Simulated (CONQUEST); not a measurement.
**Energy of I along an even scaling of the cell**

System: I (4 atoms in the cell).
Method: Kohn-Sham DFT of a periodic cell, PBE, PseudoDojo NC PBE, no spin polarisation (CONQUEST 1.3).

The 7 runs differ only in the geometry, by an even scaling of the cell at fixed fractional positions. The structure derives from a Materials Project entry.

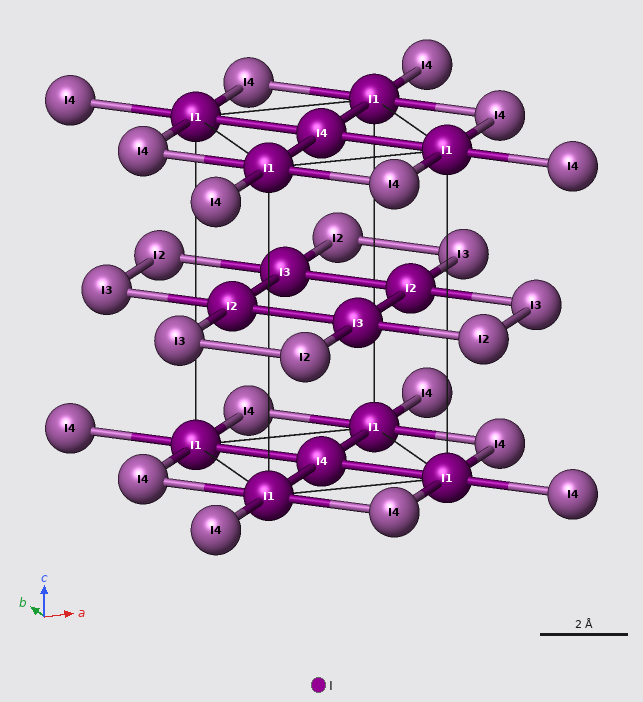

Figure 1. The structure of run 4 (ball-and-stick view of the cell of the calculation, seen slightly off an axis; neighbours outside the cell are drawn fainter; atoms are numbered from 1 in the order of the input).

**Input of run 4**
```
IO.Title I
IO.Coordinates coords.dat
IO.FractionalAtomicCoords T
IO.Iprint 2
IO.Iprint_init 1
General.NumberOfSpecies 1
General.PseudopotentialType hamann
AtomMove.TypeOfRun static
AtomMove.FullStress T
Grid.PointsAlongX 48
Grid.PointsAlongY 48
Grid.PointsAlongZ 80
DM.SolutionMethod diagon
Diag.MPMesh T
Diag.GammaCentred T
Diag.MPMeshX 6
Diag.MPMeshY 6
Diag.MPMeshZ 4
Diag.kT 0.00183747
minE.SCTolerance 1e-6
SC.MaxIters 100
IO.AtomChargeOutput T
%block ChemicalSpeciesLabel
1 126.900 I
%endblock
```

Command:
```bash
OMP_NUM_THREADS=1 Conquest
```

Lattice vectors (Å) and fractional positions of run 4:
```
   4.384491    0.000000    0.000000
   0.000000    4.731201    0.000000
   0.000000    0.000000    7.819680
I   0.000000  0.000000  0.000000
I   0.000000  0.500000  0.500000
I   0.500000  0.000000  0.500000
I   0.500000  0.500000  0.000000
```

Run 6 has the same physical settings and fractional positions; its lattice vectors (Å) are:
```
   4.442188    0.000000    0.000000
   0.000000    4.793461    0.000000
   0.000000    0.000000    7.922583
```

**Results, with one run withheld**

```csv
run,volume per atom (Å³),"free energy per atom, from the lowest run given (meV)",pressure (GPa)
1,38.120,40.92,3.68
2,38.931,24.79,2.69
3,39.742,13.25,1.94
4,40.553,5.07,1.27
5,41.364,0.55,0.50
6,42.175,?,?
7,42.986,0.00,−0.40
```

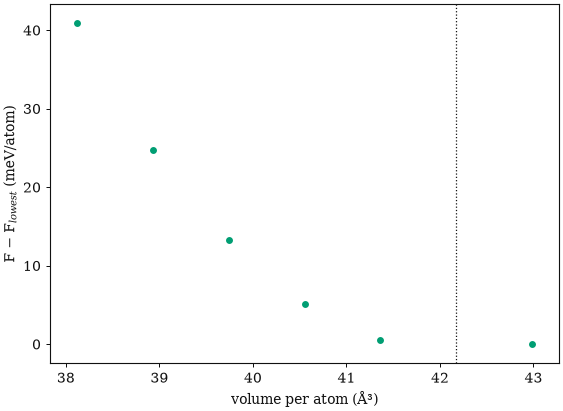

Figure 2. Free energy per atom of the runs given; the dotted line marks run 6.

What should run 6 give?

A cubic polynomial in V^(−2/3) (the Birch–Murnaghan form), fitted to the 6 runs given, misses them by at most 0.13 meV per atom. With x = V^(−2/3) − 0.08517 Å⁻², it reads F = 7.878 + 6630.6 x + 1.2477e+06 x² + 7.4483e+06 x³ (meV per atom). At run 6 it gives −1.07 meV per atom, and the run itself gives −0.93. The slope of the fit gives a pressure −dF/dV of 0.04 GPa there, and the run prints 0.08 GPa. The fit has its minimum at 42.242 Å³ per atom, where V d²F/dV² gives 27.2 GPa. Cell shape and fractional positions are held, so this is the stiffness under even scaling; the relaxed bulk modulus wasn't computed and can be far lower in a crystal of layers, chains or molecules like this one.

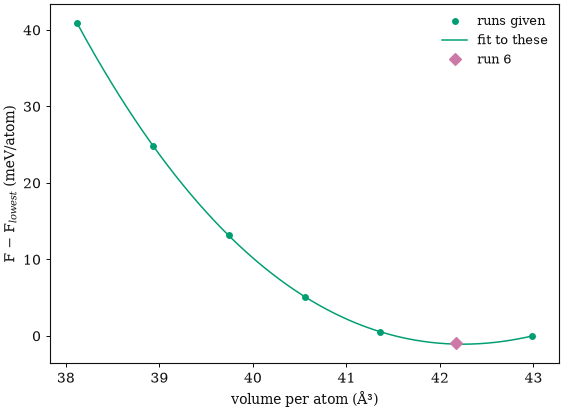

Figure 3. The fit and the withheld run.

**Some lines of the output (run 6)**
```
[...]
      Using Fermi-Dirac smearing
          Free Energy (E-TS)               :       -51.708881135041203 Ha
          DFT Total Energy                 :       -51.694260062369366 Ha
          Free Energy (E-TS)               :       -51.698792306344671 Ha
          DFT Total Energy                 :       -51.695581002773295 Ha
          Free Energy (E-TS)               :       -51.696407346796875 Ha
          DFT Total Energy                 :       -51.695896312650881 Ha
          Free Energy (E-TS)               :       -51.696406803062146 Ha
          DFT Total Energy                 :       -51.695894753319457 Ha
          Free Energy (E-TS)               :       -51.696406588695893 Ha
          DFT Total Energy                 :       -51.695894797785478 Ha
      | Free Energy as E-TS      =       -51.696406588695893 Ha
      |* DFT total energy        =       -51.695894797785478 Ha
    force: Average pressure:      0.07894465 GPa
```

Notes: Points of doubt noted for this run: small atomic basis. With a small basis of atomic orbitals these values can differ much from converged plane-wave results.

Timing: 7 timed runs behind this (PBE equation of state) needed 8.1 to 9.1 s of wall time each (median 8.2 s), on one thread of Intel Xeon 6975P-C (Granite Rapids). The hosts were shared, so the times are rough.
